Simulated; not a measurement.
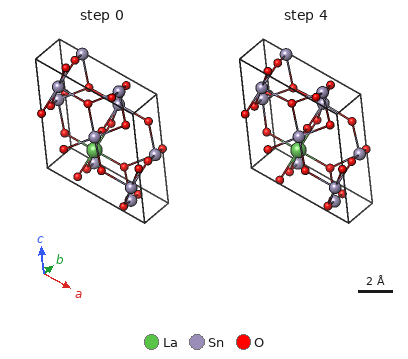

The structure of a defect cell of composition LaSn7O16 before (left) and after (right) a relaxation, at one scale.

The picture is a ball-and-stick view of the cell of the calculation (origin shifted), seen slightly off an axis.

Method: DFT PBEsol, scalar-relativistic, plane waves, PAW.

Input file:
```yaml
crystal:
  lattice:
    - [-4.7684401835, 4.7684401835, 0.0]
    - [-4.7684401835, -4.7684401835, 0.0]
    - [4.7684401835, 0.0, 6.42479141]
  atoms:
    - { symbol: La, position: [0.625, 0.125, 0.25], spin: 0.143 }
    - { symbol: Sn, position: [0.875, 0.375, 0.75] }
    - { symbol: Sn, position: [0.125, 0.625, 0.25] }
    - { symbol: Sn, position: [0.375, 0.875, 0.75] }
    - { symbol: Sn, position: [0.0, 1.0, 0.0] }
    - { symbol: Sn, position: [0.25, 0.25, 0.5] }
    - { symbol: Sn, position: [0.5, 0.5, 0.0] }
    - { symbol: Sn, position: [0.75, 0.75, 0.5] }
    - { symbol: O, position: [0.9312544396, 0.125, 0.25], spin: 0.143 }
    - { symbol: O, position: [0.1812544396, 0.375, 0.75] }
    - { symbol: O, position: [0.4312544396, 0.625, 0.25] }
    - { symbol: O, position: [0.6812544396, 0.875, 0.75] }
    - { symbol: O, position: [0.3187455604, 0.125, 0.25], spin: 0.143 }
    - { symbol: O, position: [0.5687455604, 0.375, 0.75] }
    - { symbol: O, position: [0.8187455604, 0.625, 0.25] }
    - { symbol: O, position: [0.0687455604, 0.875, 0.75] }
    - { symbol: O, position: [0.5, 0.1937455604, 0.0], spin: 0.143 }
    - { symbol: O, position: [0.75, 0.4437455604, 0.5], spin: 0.143 }
    - { symbol: O, position: [0.0, 0.6937455604, 0.0] }
    - { symbol: O, position: [0.25, 0.9437455604, 0.5] }
    - { symbol: O, position: [0.5, 0.8062544396, 0.0], spin: 0.143 }
    - { symbol: O, position: [0.75, 0.0562544396, 0.5], spin: 0.143 }
    - { symbol: O, position: [0.0, 0.3062544396, 0.0] }
    - { symbol: O, position: [0.25, 0.5562544396, 0.5] }
  host:
    lattice:
      - [4.7684401835, 0.0, 0.0]
      - [0.0, 4.7684401835, 0.0]
      - [0.0, 0.0, 3.212395705]
    atoms:
      - { symbol: Sn, position: [0.5, 0.5, 0.5] }
      - { symbol: Sn, position: [0.0, 0.0, 0.0] }
      - { symbol: O, position: [0.1937455604, 0.8062544396, 0.5] }
      - { symbol: O, position: [0.8062544396, 0.1937455604, 0.5] }
      - { symbol: O, position: [0.3062544396, 0.3062544396, 0.0] }
      - { symbol: O, position: [0.6937455604, 0.6937455604, 0.0] }
basis:
  ecutwfc: 420
  xc_grid: 2
kpoints:
  mp_grid: { grid: [3, 3, 3], shift: [0.0, 0.0, 0.0] }
hamiltonian:
  xc: pbesol
scf:
  occupations: { method: gaussian, width: 0.02 }
  lower_state_search: "off"
output:
  forces: true
  stress: false
  eigenvalues: true
  populations: true
  charged_corrections:
    defect_position: [0.625, 0.125, 0.25]
    epsilon: [[13.4816, 0.0, 0.0], [0.0, 13.4816, 0.0], [0.0, 0.0, 10.4263]]
  write_density: true
  write_potential: true
  elf: true
  volumetric_format: npy
magnetization:
  spin_polarized: true
relax:
  adjacent_minimum: "off"
  f_tol: 0.03
  max_steps: 40
```

Command:
```bash
dft run input.yaml --threads 8 --pin off --max-ram 16384MiB --backend cpu --events-out ev --progress --plain --runs-dir out
```

Describe what moved and what it gained.

Answer. The largest moves, 0.23 Å, are those of O17, O18, O21 and O22. O22 goes roughly along [1 0 2]. Largest moves by element: O 0.23 Å, Sn 0.07 Å. La stays in place. The cell stays as it was. Some distances before and after: La1–O17 2.070 → 2.294 Å, La1–O13 2.065 → 2.194 Å, Sn7–O17 2.065 → 1.990 Å, La1–Sn2 3.212 → 3.285 Å. Bond angles that change, for instance: O18–Sn8–O22 180.0° → 169.2°, Sn4–O17–Sn7 129.1° → 139.0°, O17–Sn4–O21 78.3° → 87.2°. Over 3 accepted moves (4 points after the start) the energy falls by 2.504 eV per cell of the calculation. Largest force component: 3.8 eV/Å at the start, 0.027 eV/Å at the end. 1 step only repeated the SCF at the same geometry. The program noted that the starting moments weren't kept. Cost: 71 s on 8 threads of Arm Neoverse V1 (shared host), peak memory 1.8 GiB.

Limits of the set-up: the periodic images lie only 6.7 Å apart, so the values are limited by the cell's size.
